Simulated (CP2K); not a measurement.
# Energy of TiSi along an even scaling of the cell

System: TiSi (2 atoms in the cell).
Method: Kohn-Sham DFT of a periodic cell, PBEsol, GTH-PBE with UZH-TZVP basis, no spin polarisation (CP2K 2026.2).

The 6 runs differ only in the geometry, by an even scaling of the cell at fixed fractional positions. The structure derives from a Materials Project entry.

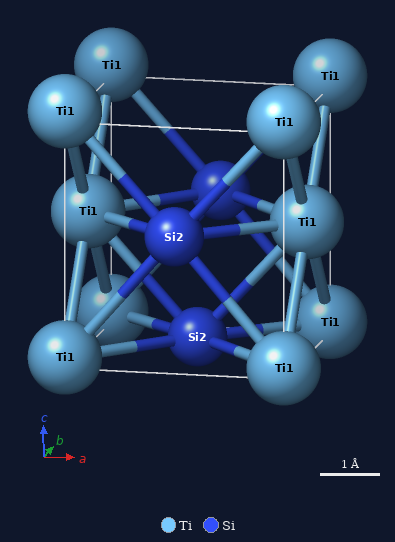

Figure 1. The structure of run 4 (ball-and-stick view of the cell 2 times as large as that of the calculation, set on its symmetry axes, seen slightly off an axis; atoms are numbered from 1 in the order of the input).

## Input of run 4
```
&GLOBAL
  PROJECT tisi_eos
  RUN_TYPE ENERGY_FORCE
  PRINT_LEVEL LOW
&END GLOBAL
&FORCE_EVAL
  METHOD QS
  STRESS_TENSOR ANALYTICAL
  &DFT
    BASIS_SET_FILE_NAME BASIS_MOLOPT_UZH
    POTENTIAL_FILE_NAME POTENTIAL_UZH
    WFN_RESTART_FILE_NAME previous-RESTART.kp
    &MGRID
      CUTOFF 450
      REL_CUTOFF 60
      NGRIDS 4
    &END MGRID
    &QS
      METHOD GPW
      EPS_DEFAULT 1.0E-10
    &END QS
    &KPOINTS
      SCHEME MONKHORST-PACK 7 10 10
      GAMMA_CENTERED T
      SYMMETRY T
      SYMMETRY_BACKEND SPGLIB
    &END KPOINTS
    &SCF
      SCF_GUESS RESTART
      EPS_SCF 1.0E-6
      MAX_SCF 100
      ADDED_MOS 13
      CHOLESKY OFF
      EPS_EIGVAL 1.0E-7
      &DIAGONALIZATION ON
        ALGORITHM STANDARD
      &END DIAGONALIZATION
      &MIXING ON
        METHOD BROYDEN_MIXING
        ALPHA 0.4
        BETA 1.5
        NBUFFER 8
      &END MIXING
      &SMEAR ON
        METHOD FERMI_DIRAC
        ELECTRONIC_TEMPERATURE [K] 580.226
      &END SMEAR
    &END SCF
    &XC
      &XC_FUNCTIONAL
        &GGA_X_PBE_SOL
        &END GGA_X_PBE_SOL
        &GGA_C_PBE_SOL
        &END GGA_C_PBE_SOL
      &END XC_FUNCTIONAL
    &END XC
    &PRINT
      &KPOINTS ON
      &END KPOINTS
      &MULLIKEN ON
      &END MULLIKEN
      &MO ON
        ENERGIES T
        OCCUPATION_NUMBERS T
        &EACH
          QS_SCF 0
        &END EACH
        ADD_LAST NUMERIC
      &END MO
    &END PRINT
  &END DFT
  &SUBSYS
    &CELL
      A 3.8241083359 0.0000000000 0.0000000000
      B 0.0000000000 2.8188191361 0.0000000000
      C 0.0000000000 0.4720688515 2.7790092338
      PERIODIC XYZ
    &END CELL
    &COORD
      Ti  0.0000000000 0.1475502538 0.1245996580
      Si  1.9120541680 1.8319188707 1.5469743961
    &END COORD
    &KIND Ti
      BASIS_SET TZVP-MOLOPT-PBE-GTH-q12
      POTENTIAL GTH-PBE-q12
    &END KIND
    &KIND Si
      BASIS_SET TZVP-MOLOPT-PBE-GTH-q4
      POTENTIAL GTH-PBE-q4
    &END KIND
    &PRINT
      &ATOMIC_COORDINATES ON
      &END ATOMIC_COORDINATES
      &CELL ON
      &END CELL
    &END PRINT
  &END SUBSYS
  &PRINT
    &FORCES ON
    &END FORCES
    &STRESS_TENSOR ON
    &END STRESS_TENSOR
  &END PRINT
&END FORCE_EVAL
```

Command:
```bash
OMP_NUM_THREADS=1 cp2k.psmp -i tisi_eos.inp -o tisi_eos.out
```

Run 2 differs from it as follows:
```diff
-      A 3.8241083359 0.0000000000 0.0000000000
-      B 0.0000000000 2.8188191361 0.0000000000
-      C 0.0000000000 0.4720688515 2.7790092338
+      A 3.7476055574 0.0000000000 0.0000000000
+      B 0.0000000000 2.7624275602 0.0000000000
+      C 0.0000000000 0.4626249301 2.7234140704
-      Ti  0.0000000000 0.1475502538 0.1245996580
-      Si  1.9120541680 1.8319188707 1.5469743961
+      Ti  0.0000000000 0.1445984535 0.1221069933
+      Si  1.8738027787 1.7952706195 1.5160265701
```

## Results, with one run withheld

| run | volume per atom (Å³) | free energy per atom, from the lowest run given (meV) | pressure (GPa) |
| --- | --- | --- | --- |
| 1 | 13.803 | 8.22 | 5.59 |
| 2 | 14.097 | ? | ? |
| 3 | 14.391 | 0.00 | −0.88 |
| 4 | 14.978 | 13.29 | −6.18 |
| 5 | 15.272 | 26.55 | −8.45 |
| 6 | 15.566 | 43.93 | −10.48 |

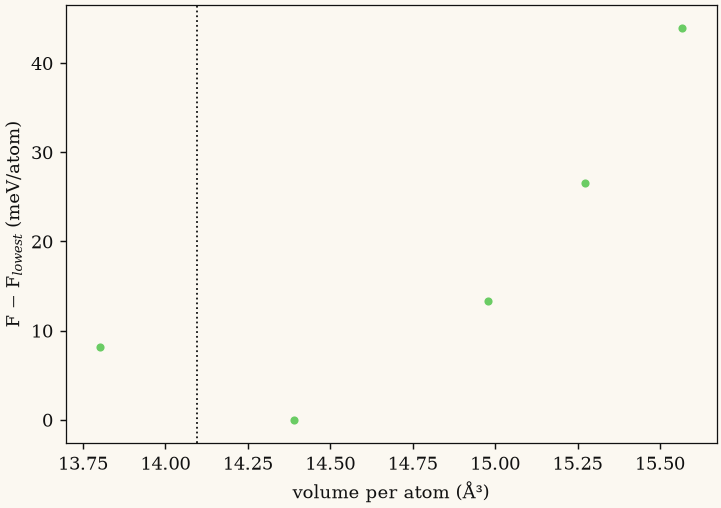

Figure 2. Free energy per atom of the runs given; the dotted line marks run 2.

Fit the runs given and predict run 2.

A cubic polynomial in V^(−2/3) (the Birch–Murnaghan form), fitted to the 5 runs given, misses them by at most 0.06 meV per atom. With x = V^(−2/3) − 0.16605 Å⁻², it reads F = 6.6202 − 3735.1 x + 5.0875e+05 x² + 88159 x³ (meV per atom). At run 2 it gives 1.15 meV per atom, and the run itself gives 1.13. The slope of the fit gives a pressure −dF/dV of 2.18 GPa there, and the run prints 2.19 GPa. The fit has its minimum at 14.302 Å³ per atom, where V d²F/dV² gives 146 GPa. Cell shape and fractional positions are held, so this is the stiffness under even scaling; the relaxed bulk modulus wasn't computed.

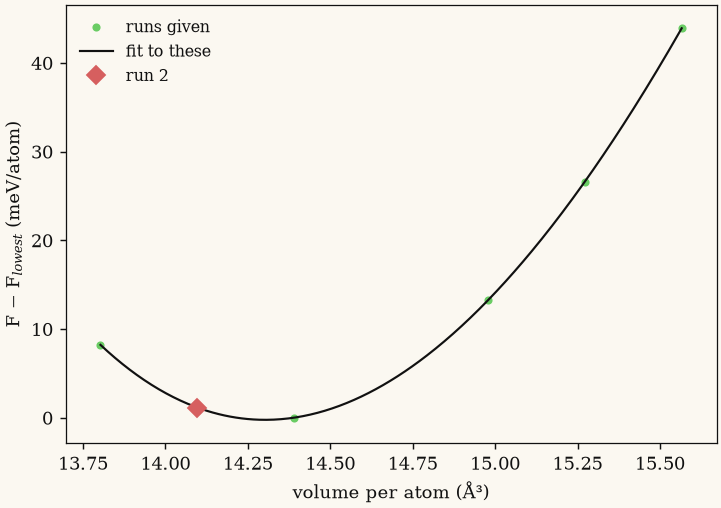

Figure 3. The fit and the withheld run.

## Some lines of the output (run 2)
```
[...]
 CELL| Volume [angstrom^3]:                                            28.194114
 CELL_REF| Volume [angstrom^3]:                                        28.194114
                        Smear method:                                FERMI_DIRAC
  Step     Update method      Time    Convergence         Total energy    Change
  Fermi energy:                                                 0.42750797133721
  Total energy:                                               -61.94077443879937
  Total energy (extrapolated to T->0):                        -61.94061671530402
 MO| E(Fermi):            0.427508 a.u.         11.633084 eV
```

Run times: 6 timed runs behind this (PBEsol single point; inputs of 2 atoms) took 63 s to 1.7 min of wall time each (median 66 s), on one thread of Arm Neoverse V2. The hosts were shared with other jobs, which can slow a run.
